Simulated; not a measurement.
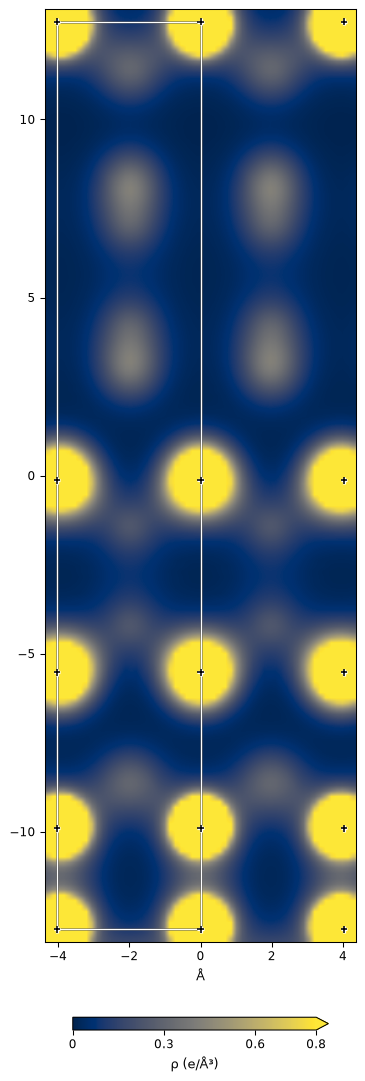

The valence charge density (pseudo) on a plane through atoms (crosses mark nuclei in the plane).

Method: Kohn-Sham DFT of a periodic cell, PBE, built-in PAW.

Candidates:
A. Y, a = 5.04 Å, b = 5.04 Å, c = 5.04 Å, α = 90.00°, β = 90.00°, γ = 90.00°. Space group Fm-3m; a structure from a database of computed crystals, not necessarily the ambient phase.
B. InSe, a = 4.03 Å, b = 4.03 Å, c = 25.49 Å, α = 90.00°, β = 90.00°, γ = 120.00°. Space group R3m.

**Which candidate gave the map?**

Candidate B: InSe on the (100) plane of the conventional cell, which holds In and Se. In–In (2.84 Å): ρ is about 0.32 e/Å³ halfway.

Run times: of two timed runs behind this (PBE single point), the shorter needed 1.2 s of wall time and the longer 21 s, on one thread of Intel Xeon at 2.3 GHz. The hosts were shared with other jobs. The program was a development build.
